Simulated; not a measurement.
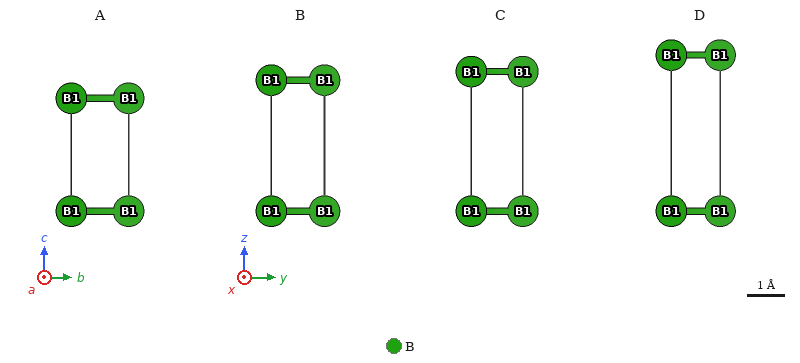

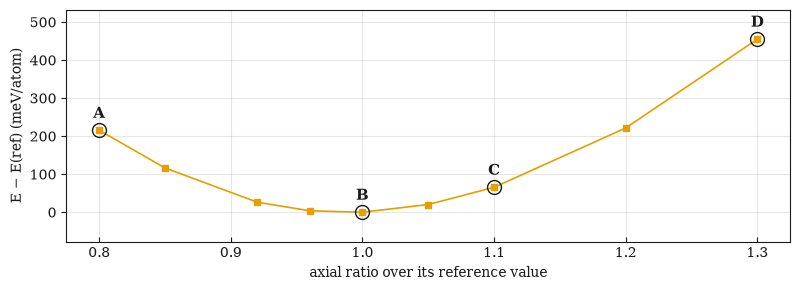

A scan of crystalline B (P6/mmm): the ratio of the cell's length along z to its lengths across, counted as 1 for the reference, is changed at fixed volume (a c/a path), with the atoms kept at their fractional coordinates. x, y and z are the Cartesian axes of the input. The lettered frames are marked on the plot. Style: ball-and-stick. Shown: the cell of the calculation, along the a axis.

All numbers below come from DFT PBEsol, scalar-relativistic, plane waves, PAW. Set-up: plane-wave cutoff 420 eV; k-point mesh 36 × 36 × 14; occupations gaussian; smearing width 0.15 eV; no spin polarisation. Energies (free energies at the smearing named) are counted from the cell as listed in its source, which wasn't relaxed.

### Read off the main features of the energy profile.

Of the computed points the lowest is at the relative ratio 1.00, 0 meV/atom. At the ends of the scan the energy is 215 meV/atom (0.80) and 455 meV/atom (1.30). The unrelaxed reference is under a pressure of 1.7 GPa. The distortion keeps the space group P6/mmm. At the relative ratio 1.30 the cell of the drawing goes a 1.702 → 1.560 Å, b 1.702 → 1.560 Å, c 3.635 → 4.330 Å.

Run times: 9 of the runs behind this (PBEsol single point) took 3.1 to 5.5 s of wall time each (median 3.4 s), on one thread (processor not recorded). The program was a development build.
